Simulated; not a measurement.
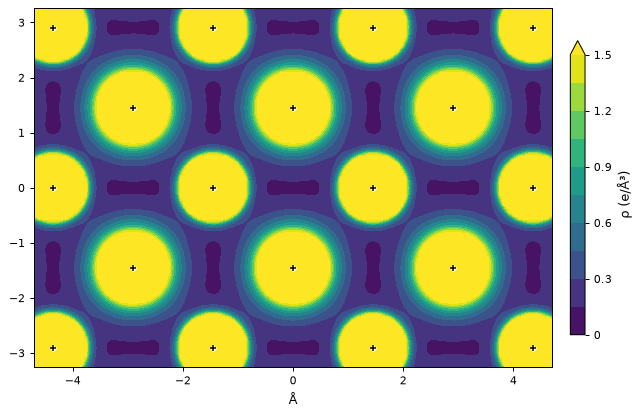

The valence electron density on a plane through atoms (crosses mark nuclei in the plane).

Level of theory: DFT PBEsol, scalar-relativistic, plane waves, PAW.

Candidates:
A. MoSe, a = 5.58 Å, b = 5.58 Å, c = 5.58 Å, α = 90.00°, β = 90.00°, γ = 90.00°. Space group F-43m; started from the zinc blende prototype, which need not be the ambient phase; the program warned that a starting moment wasn't kept; spin-polarised, but the moments vanished.
B. MgO, a = 2.91 Å, b = 2.91 Å, c = 4.42 Å, α = 90.00°, β = 90.00°, γ = 90.00°. Space group I4/mmm; changed on purpose from its base cell (strain -0.025 along x and y, +0.050 along z, atoms carried along); computed pressure about 2 GPa in this cell.
C. CoO, a = 3.20 Å, b = 3.20 Å, c = 5.23 Å, α = 90.00°, β = 90.00°, γ = 120.00°. Space group P6₃mc; a cell that goes back to a database of computed crystals (as listed there, or changed since), not necessarily the ambient phase; computed pressure about −10 GPa in this cell; spin-polarised.

Question: Which system is this?

Answer: Candidate B: MgO on the (001) plane of the conventional cell, which holds Mg and O. Mg–O (2.05 Å): ρ at the midpoint is about 0.38 e/Å³.

Wall time of the runs: PBEsol single point (2 runs, 2 to 4 atoms), 3 s to 1.7 min each on 1 to 2 threads; PBEsol cell relaxation (2 atoms), 4.9 min on one thread. They ran on Intel Xeon Platinum 8488C (Sapphire Rapids) or Intel Xeon at 2.5 GHz (Skylake/Cascade Lake). This isn't a like-for-like benchmark. The hosts were shared, so the times are rough. The program was a development build.
